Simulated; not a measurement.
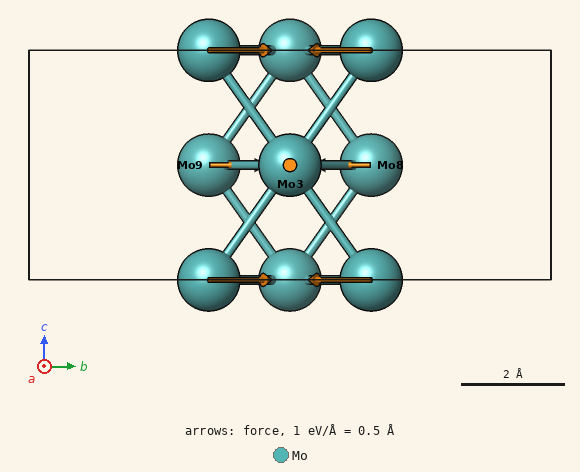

Starting geometry of a wire of composition Mo with the computed forces as orange arrows. Style: ball-and-stick. Shown: the cell of the calculation, with the vacuum cut short, along the a axis.

Case: wire along [1 1 0], 9 atoms a period.

Theory: DFT PBE, scalar-relativistic, plane waves, PAW. Settings: plane-wave cutoff 420 eV; k-point mesh 1 × 1 × 8; occupations gaussian; smearing width 0.05 eV; no spin polarisation; cell relaxed at fixed a, b, alpha, beta, gamma; force threshold 0.02 eV/Å; at most 45 steps.

What follows when this structure is relaxed?

It isn't relaxed: the largest force vector, on Mo atoms, is 3.10 eV/Å. The final displacements follow the starting forces only in part (cosine between the two patterns 0.82). After 7 accepted moves (8 points after the start) the energy has fallen by 3.290 eV per cell of the calculation. The largest force component goes from 2.5 to 0.0048 eV/Å. At 1 point the geometry stayed and the basis and grid were re-selected for the new cell (energy shift of 3.3 meV per cell of the calculation at most each time). The largest moves relative to the structure's centre, 0.22 Å, are those of Mo atoms. Along the periodic axis the drawn cell goes c 4.470 → 4.085 Å (−8.6 %). Some distances before and after: Mo–Mo 3.160 → 2.887 Å, Mo–Mo 2.737 → 2.516 Å, Mo–Mo 3.160 → 2.947 Å, Mo–Mo 2.737 → 2.561 Å. Among the angles between lasting bonds that change: Mo–Mo–Mo 180.0° → 171.4°, Mo–Mo–Mo 109.5° → 105.7°, Mo–Mo–Mo 70.5° → 66.8°.

Limits of the set-up: the k-point mesh may be coarse for a cell with partly filled bands.

Run time: the PBE cell relaxation behind this (9 atoms in its input) needed 54 s on 4 threads of Arm Neoverse V2, with a peak memory of 1.5 GiB. The command was `dft run input.yaml --threads 4 --pin off --max-ram 9216MiB --backend cpu --events-out ev --progress --plain --runs-dir out`. The host was shared, so the time is rough. The program was a development build.
